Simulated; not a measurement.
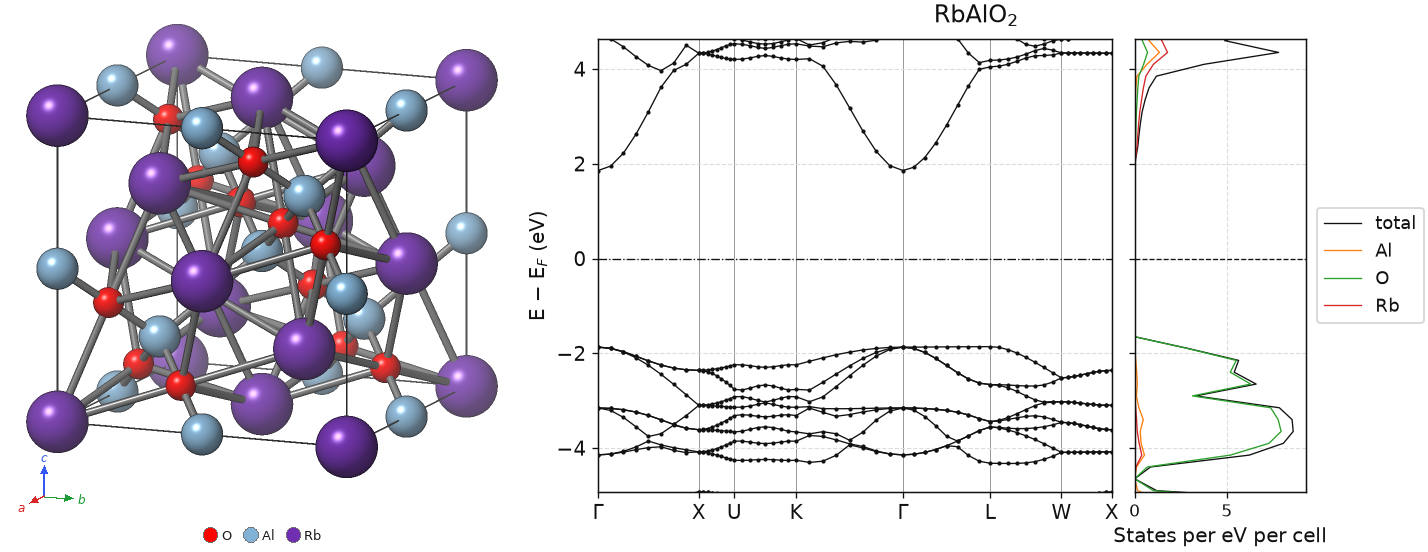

Band structure and density of states, beside the structure. Energies are counted from the Fermi level. The path runs straight from each named point to the next. The partial curves are projected on Löwdin-orthogonalised atomic shells; they sum to less than the total at higher energies, where shells without a projector contribute.

Structure: RbAlO₂, space group Fd-3m (No. 227), 8 atoms in the cell.

Method: DFT with PBE, PAW plane waves, no spin polarisation, 6×6×6 k mesh, 420 eV cutoff.

> Metal, semiconductor or insulator, and what is the gap?

A wide-gap semiconductor or insulator. The gap along this path is 3.72 eV, from the valence-band top at L to the conduction-band bottom at Γ; the smallest direct gap, at Γ, is only slightly larger at 3.73 eV.

> What are the direct gaps at W, X and K?

The direct gaps are 6.86 eV at W, 6.70 eV at X and 6.45 eV at K.

The cell is at 7 GPa in this functional.

Time and hardware: the run behind this (8 atoms in its input) took 60 s of wall time on one thread (processor not recorded). The program was a development build.
